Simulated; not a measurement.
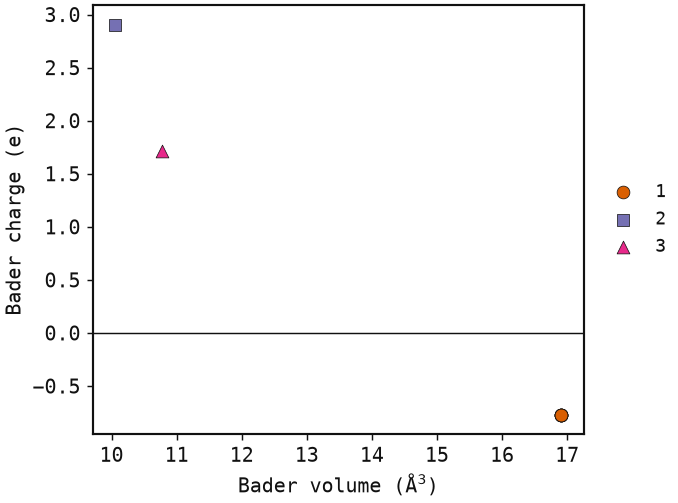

Bader charges of the atoms (positive: electrons lost), against the volumes of their basins.

Structure: ZrVF6, space group Fm-3m (No. 225), 8 atoms in the cell.

Computed with an electronic-structure code: DFT with r2SCAN, PAW plane waves, U = 3.6 eV, J = 0.77 eV on V d, spin-polarised, 5×5×5 k mesh, 500 eV cutoff.

Which number is which element?

1 is F; 2 is Zr; 3 is V. The Bader charges are Zr +2.90 e, V +1.71 e and F −0.77 e.

The run behind this (8 atoms in its input) took 67 s of wall time on one thread (processor not recorded). The program was a development build.
